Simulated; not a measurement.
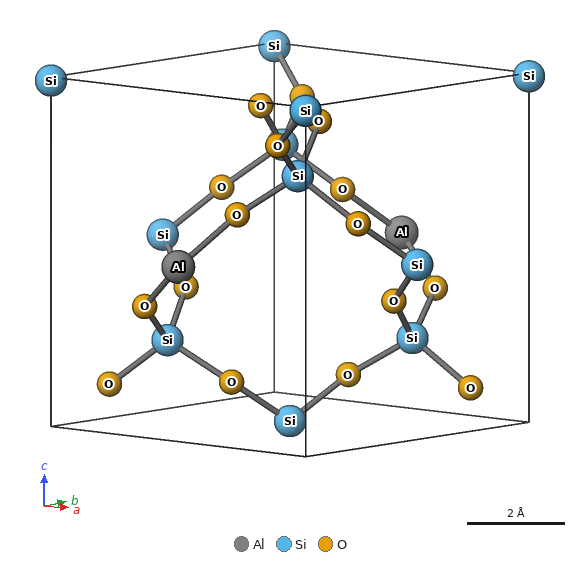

Starting structure of a defect cell of composition AlSi7O16 (cell charge −1). Style: ball-and-stick. Shown: the cell of the calculation, from a free direction.

Theory: DFT PBEsol, scalar-relativistic, plane waves, PAW.

Input file:
```yaml
crystal:
  lattice:
    - [4.981749744, 4.981749744, 0.0]
    - [4.981749744, -4.981749744, 0.0]
    - [0.0, 0.0, -7.3354252818]
  atoms:
    - { symbol: Al, position: [0.5, 0.0, 0.5] }
    - { symbol: Si, position: [0.5, 0.5, 0.009762009] }
    - { symbol: Si, position: [0.0, 0.5, 0.5] }
    - { symbol: Si, position: [0.0, 0.0, -0.009762009] }
    - { symbol: Si, position: [0.243403929, 0.2440900722, 0.2442305212] }
    - { symbol: Si, position: [0.2559099278, 0.743403929, 0.7557694788] }
    - { symbol: Si, position: [0.756596071, 0.7559099278, 0.2442305212] }
    - { symbol: Si, position: [0.7440900722, 0.256596071, 0.7557694788] }
    - { symbol: O, position: [0.1666778822, 0.4144979024, 0.3734988639] }
    - { symbol: O, position: [0.1754402463, 0.924399874, 0.8679667903] }
    - { symbol: O, position: [0.6897486067, 0.934273188, 0.3639017848] }
    - { symbol: O, position: [0.678938915, 0.4275133892, 0.889899309] }
    - { symbol: O, position: [0.424399874, 0.3245597537, 0.1320332097] }
    - { symbol: O, position: [0.434273188, 0.8102513933, 0.6360982152] }
    - { symbol: O, position: [0.9275133892, 0.821061085, 0.110100691] }
    - { symbol: O, position: [0.9144979024, 0.3333221178, 0.6265011361] }
    - { symbol: O, position: [0.0724866108, 0.178938915, 0.110100691] }
    - { symbol: O, position: [0.0855020976, 0.6666778822, 0.6265011361] }
    - { symbol: O, position: [0.575600126, 0.6754402463, 0.1320332097] }
    - { symbol: O, position: [0.565726812, 0.1897486067, 0.6360982152] }
    - { symbol: O, position: [0.3102513933, 0.065726812, 0.3639017848] }
    - { symbol: O, position: [0.321061085, 0.5724866108, 0.889899309] }
    - { symbol: O, position: [0.8333221178, 0.5855020976, 0.3734988639] }
    - { symbol: O, position: [0.8245597537, 0.075600126, 0.8679667903] }
  host:
    lattice:
      - [-2.490874872, 2.490874872, 3.6677126409]
      - [2.490874872, -2.490874872, 3.6677126409]
      - [2.490874872, 2.490874872, -3.6677126409]
    atoms:
      - { symbol: Si, position: [0.0, 0.0, 0.0] }
      - { symbol: Si, position: [0.75, 0.25, 0.5] }
      - { symbol: O, position: [0.375, 0.2214286398, 0.3464286398] }
      - { symbol: O, position: [0.9714286398, 0.625, 0.8464286398] }
      - { symbol: O, position: [0.7785713602, 0.125, 0.1535713602] }
      - { symbol: O, position: [0.875, 0.0285713602, 0.6535713602] }
total_charge: -1
basis:
  ecutwfc: 420
  xc_grid: 2
kpoints:
  mp_grid: { grid: [2, 2, 2], shift: [0.5, 0.5, 0.5] }
hamiltonian:
  xc: pbesol
scf:
  occupations: { method: gaussian, width: 0.02 }
output:
  forces: true
  stress: false
  eigenvalues: true
  charged_corrections:
    defect_position: [0.5, 0.0, 0.5]
    epsilon: [[3.8701, 0.0, 0.0], [0.0, 3.8701, 0.0], [0.0, 0.0, 4.095]]
  write_density: true
  write_potential: true
  elf: true
  volumetric_format: npy
relax:
  adjacent_minimum: "off"
  f_tol: 0.03
  max_steps: 40
```

Command:
```bash
dft run input.yaml --threads 8 --pin off --max-ram 16384MiB --backend cpu --events-out ev --progress --plain --runs-dir out
```

**What does the optimiser find from here?**

Over 3 geometry steps the energy falls by 0.110 eV per cell of the calculation. The largest force component goes from 1.1 to 0.023 eV/Å. The largest moves, 0.038 Å, are those of Si5, Si6, Si7 and Si8. Si8 goes roughly along [−2 0 −3]. Largest moves by element: Si 0.038 Å, O 0.037 Å. Al stays in place. The cell stays as it was. Some distances before and after: Si5–O21 1.604 → 1.585 Å, Si5–O13 1.620 → 1.633 Å, Al1–O11 1.732 → 1.737 Å. Among the angles between lasting bonds that change: Al1–O21–Si5 138.8° → 136.7°. Cost: 3.7 s on 8 threads of Arm Neoverse V2 (shared host), peak memory 0.52 GiB.

Limits of the set-up: the periodic images lie only 7.0 Å apart, so the values are limited by the cell's size; the cell is charged, on a uniform background, and energies carry no finite-size correction.
